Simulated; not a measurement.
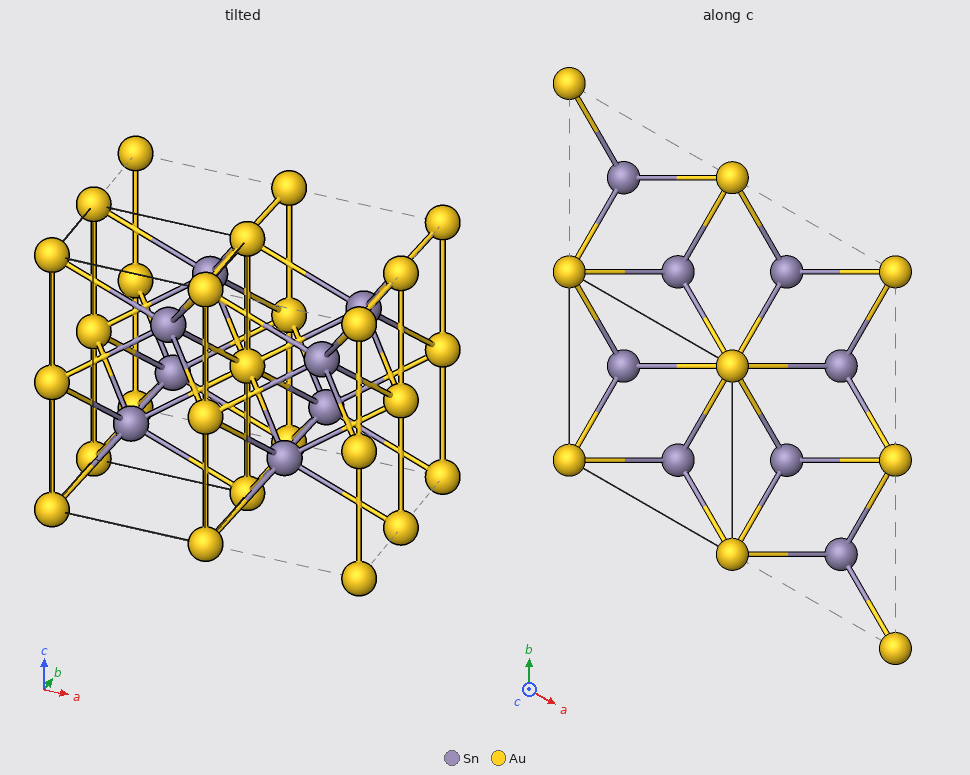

View slightly off an axis and along the c axis, drawn as a ball-and-stick model. A block of 2×2×1 cells is shown, with one conventional unit cell in solid outline. Cell: a = 4.314 Å, b = 4.314 Å, c = 5.512 Å, α = 90.00°, β = 90.00°, γ = 120.00°.

Describe the crystal.

Formula: SnAu. Space group: P6_3/mmc (No. 194). Lattice: primitive hexagonal. The structure is of the kind named nickel arsenide (NiAs) type. Content of the cell: 2 Sn, 2 Au (Z = 2). Sn bonds to six Au at about 2.8 Å. Au is surrounded by six Sn and two Au in a distorted cubic arrangement (about 2.8 Å to Sn, 2.8 Å to Au). The bonds build a three-dimensional framework.

It derives from a structure as deposited in the Crystallography Open Database. Earlier steps of the study may have refined or changed the cell and positions. It went into a calculation with the program.

At this level of theory the cell isn't at rest (compressed, at 6 GPa), so its distances can differ from those at equilibrium, the more so the softer the solid.

Cost: the PBE single point with spin-orbit coupling behind this (4 atoms in its input) took 2.8 min on one thread of Arm Neoverse V2, with a peak memory of 1.1 GiB. The host was shared, so the time is rough. The program was a development build.
